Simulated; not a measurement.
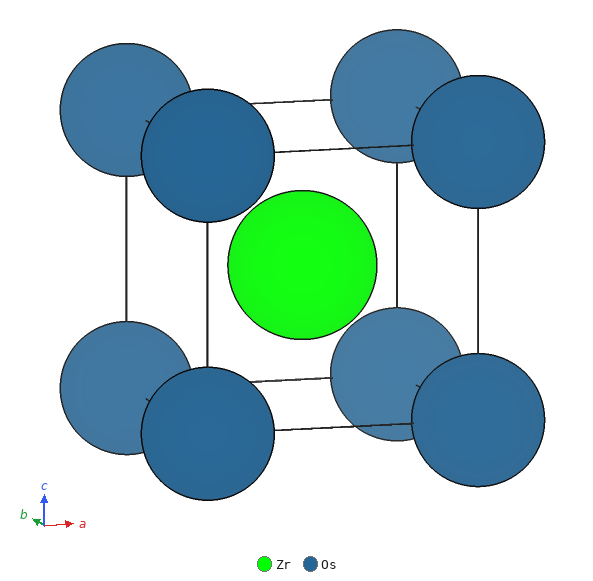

This spheres-only model is shown slightly off an axis. The wireframe shows the conventional unit cell. Cell: a = 3.28 Å, b = 3.28 Å, c = 3.28 Å, α = 90.00°, β = 90.00°, γ = 90.00°.

The cell started as a structure as deposited in the Crystallography Open Database. Earlier steps of the study may have refined or changed the cell and positions. It went into a calculation with the program.

Question: What is this?

Answer: The solid is ZrOs. It is primitive cubic, space group Pm-3m (No. 221). Type of structure: caesium chloride (CsCl, B2) type. With Z = 1, the cell contains 1 Zr, 1 Os. Zr bonds to eight Os in a cubic arrangement at about 2.8 Å. Each Os has eight Zr in a cubic arrangement at about 2.8 Å. Some metal-metal contacts may not be counted.

Computational set-up: DFT LDA, scalar-relativistic, plane waves, PAW, plane waves to 420 eV, k-point mesh 14×14×14, Gaussian smearing of 0.1 eV, no spin polarisation.

Question: Does it come out as a metal, or with a gap?

Answer: No gap: in this calculation bands cross the Fermi level.

Question: How are the electrons shared out in a Bader analysis?

Answer: Zr +1.48 e; Os -1.48 e.

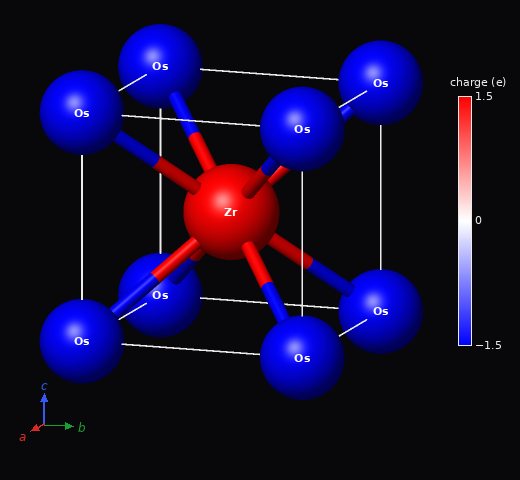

The atoms coloured by those charges. The run's cell of 2 atoms is drawn.

Question: Is this an equilibrium geometry for the method given?

Answer: No. All forces vanish to within 0.01 eV/Å. The pressure is -10.9 GPa, so the cell would contract.

Run time: the LDA single point behind this (2 atoms in its input) took 21 s of wall time on one thread of Arm Neoverse V1. Command: `dft run input.yaml --threads 1 --pin off --max-ram 2560MiB --backend cpu --events-out ev --progress --plain --runs-dir out`. The host was shared with other jobs. The program was a development build.
